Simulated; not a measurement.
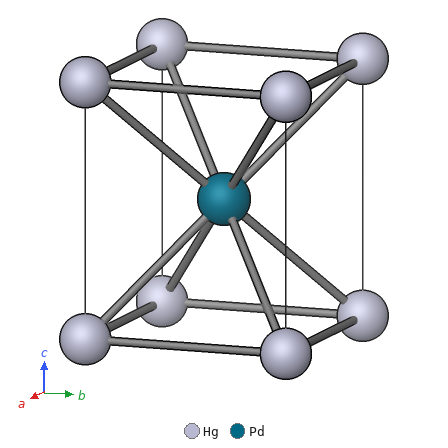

System: HgPd, space group P4/mmm (No. 123). The picture shows the cell.

Starting cell:
```yaml
crystal:
  lattice:
    - [3.02995, 0.00000, 0.00000]
    - [0.00000, 3.02995, 0.00000]
    - [0.00000, 0.00000, 3.69200]
  atoms:
    - { symbol: Hg, position: [0.00000, 0.00000, 0.00000] }
    - { symbol: Pd, position: [0.50000, 0.50000, 0.50000] }
```

Calculation: biaxial strain in the xy plane and strain along z of a crystal, fractional coordinates fixed, by plane-wave density functional theory with PAW datasets, free energies less that of the undisturbed cell. Level: PBEsol, no spin polarisation.

| setting | value |
| --- | --- |
| wave cutoff | 420 eV |
| k mesh | 16×16×14 |
| occupations | Gaussian |
| smearing width | 0.15 eV |
| k shift | (0, 0, 0) (mesh steps) |
| start | as given |

Describe the result: the map of the energy change over strain zz and strain xx = yy. The grid: strain zz −0.03, −0.015, 0, 0.015, 0.03 ; strain xx = yy −0.03, −0.015, 0, 0.015, 0.03.

At the origin the energy is lower than all eight neighbouring grid points, so a minimum lies at or close to the given structure. The energy change is least, 0.00 meV/atom, at strain zz of 0 and strain xx = yy of 0, and largest, 73.04 meV/atom, at strain zz of −0.03 and strain xx = yy of −0.03. Near the origin the softest direction lies along strain zz, turned by about 26° so that strain xx = yy takes the opposite sign; the curvature across the valley is 20.9 times that along it.

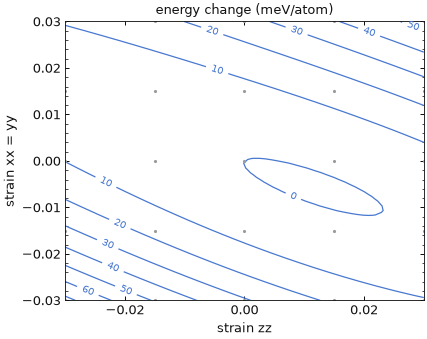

Keep in mind: reference crystal is not relaxed.

Run times: 25 of the runs behind this (PBEsol single point; inputs of 2 atoms) took 11 to 20 s of wall time each (median 14 s), on one thread of Arm Neoverse V1. Launch command: `dft run input.yaml --threads 1 --pin off --max-ram 2560MiB --backend cpu --events-out ev --progress --plain --runs-dir out`. The hosts were shared with other jobs. The program was a development build.
